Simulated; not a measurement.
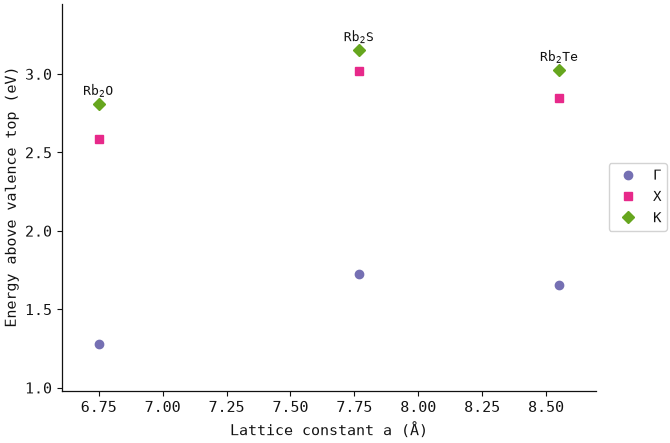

Lowest conduction level at each named k point, counted from the valence-band top at X, for three antifluorite-type crystals against the lattice constant, each in a cell relaxed with r2SCAN. All by the program with LDA, without spin-orbit coupling, no moments; potentials: built-in PAW set.

> How does the value at Γ change from O to Te?

Rb₂O 1.28, Rb₂S 1.72 and Rb₂Te 1.65 eV: it rises by 0.37 eV overall, and Rb₂S and Rb₂Te lie too close to rank.

> With the valence top at X, which of these have their lowest conduction level there too?

Not one of them; Rb₂O has it at Γ, Rb₂S has it at Γ and Rb₂Te has it at Γ.

| compound | a (Å) | k mesh | Γ (eV) | X (eV) | K (eV) |
| --- | --- | --- | --- | --- | --- |
| Rb₂O | 6.749 | 6×6×6 | 1.28 | 2.58 | 2.81 |
| Rb₂S | 7.769 | 6×6×6 | 1.72 | 3.02 | 3.15 |
| Rb₂Te | 8.552 | 6×6×6 | 1.65 | 2.84 | 3.02 |

The PAW data sets were made with another functional. LDA, GGA and most meta-GGA functionals understate gaps. Rb₂Te: spin-orbit coupling is left out, which matters for Te. Rb₂Te: the cell comes from a database of computed structures, and whether it is the stable form of this composition wasn't checked.

Run times: 3 timed runs behind this (LDA single point; inputs of 3 atoms) needed 0.88 to 1.8 s of wall time each, on 2 threads of Arm Neoverse V2 or Intel Xeon Platinum 8259CL (Skylake/Cascade Lake), where recorded. Some hosts were shared, so the times are rough. The program was a development build.
